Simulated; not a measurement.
```yaml
crystal:
  lattice:
    - [0.00000, -5.06923, 5.10096]
    - [0.00000, -5.06923, -5.10096]
    - [5.29380, 5.06923, 0.00000]
  atoms:
    - { symbol: Hf, position: [0.50316, 0.26317, 0.03262] }
    - { symbol: Hf, position: [0.00316, 0.76317, 0.03262] }
    - { symbol: Hf, position: [0.97054, 0.23056, 0.46738] }
    - { symbol: Hf, position: [0.47054, 0.73056, 0.46738] }
    - { symbol: Hf, position: [0.51944, 0.27946, 0.53262] }
    - { symbol: Hf, position: [0.01944, 0.77946, 0.53262] }
    - { symbol: Hf, position: [0.98683, 0.24684, 0.96738] }
    - { symbol: Hf, position: [0.48683, 0.74684, 0.96738] }
    - { symbol: O, position: [0.84048, 0.45732, 0.36539] }
    - { symbol: O, position: [0.34048, 0.95732, 0.36539] }
    - { symbol: O, position: [0.97508, 0.09193, 0.13461] }
    - { symbol: O, position: [0.47508, 0.59193, 0.13461] }
    - { symbol: O, position: [0.87812, 0.38825, 0.72918] }
    - { symbol: O, position: [0.37812, 0.88825, 0.72918] }
    - { symbol: O, position: [0.14893, 0.15907, 0.77082] }
    - { symbol: O, position: [0.64893, 0.65907, 0.77082] }
    - { symbol: O, position: [0.86175, 0.87188, 0.27082] }
    - { symbol: O, position: [0.36175, 0.37188, 0.27082] }
    - { symbol: O, position: [0.59093, 0.10107, 0.22918] }
    - { symbol: O, position: [0.09093, 0.60107, 0.22918] }
    - { symbol: O, position: [0.65807, 0.27492, 0.86539] }
    - { symbol: O, position: [0.15807, 0.77492, 0.86539] }
    - { symbol: O, position: [0.79268, 0.90952, 0.63461] }
    - { symbol: O, position: [0.29268, 0.40952, 0.63461] }
```

Space group Pca2₁; a cell that goes back to a database of computed crystals (as listed there, or changed since), not necessarily the ambient phase.

The calculation used DFT PBE, scalar-relativistic, plane waves, PAW.

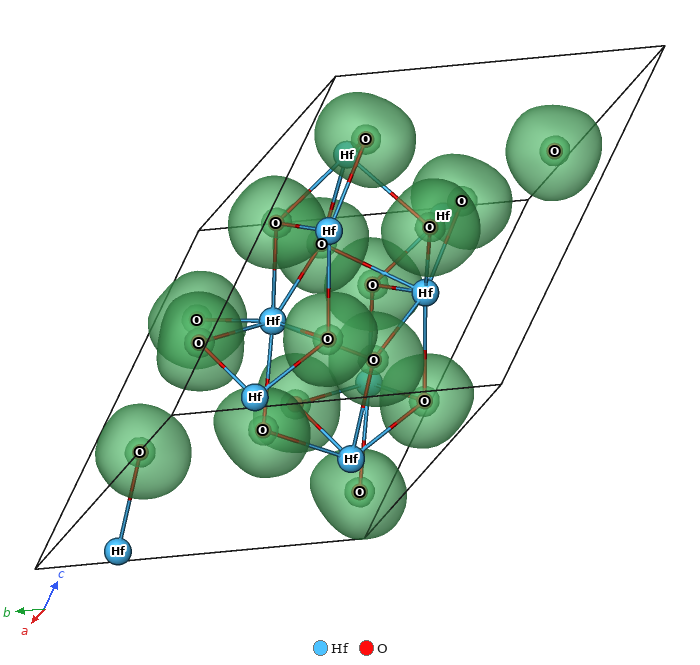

HfO₂. Isosurface of the ELF at 0.6 (green), seen at an oblique angle. Core shells and regions of very low density are left out. Sticks mark near contacts.

### Identify the bonds, lone pairs and shells in this picture.

At this value the surface marks out 16 regions wrapped around O (the valence shell of each), counted in one cell of 24 atoms. Regions shared between cells count once. Along the contacts the grid gives the following. Hf–O (2.04 Å): the ELF peaks at about 0.85 in the valence shell of O, 0.6 Å from its nucleus, and drops to about 0.20 between the two atoms (no localised pair shows between them). Hf–O (2.13 Å): the ELF peaks at about 0.85 in the valence shell of O, 0.6 Å from its nucleus, and drops to about 0.20 between the two atoms (no shared electron pair shows on this line).

A run of the PBE single point behind this (24 atoms in its input) needed 8.6 s (wall time) on 4 threads of Arm Neoverse V1, with a peak memory of 1 GiB. The command was `dft run input.yaml --threads 4 --pin off --max-ram 10240MiB --backend cpu --events-out ev --progress --plain --runs-dir out`. The host was shared with other jobs. The program was a development build.
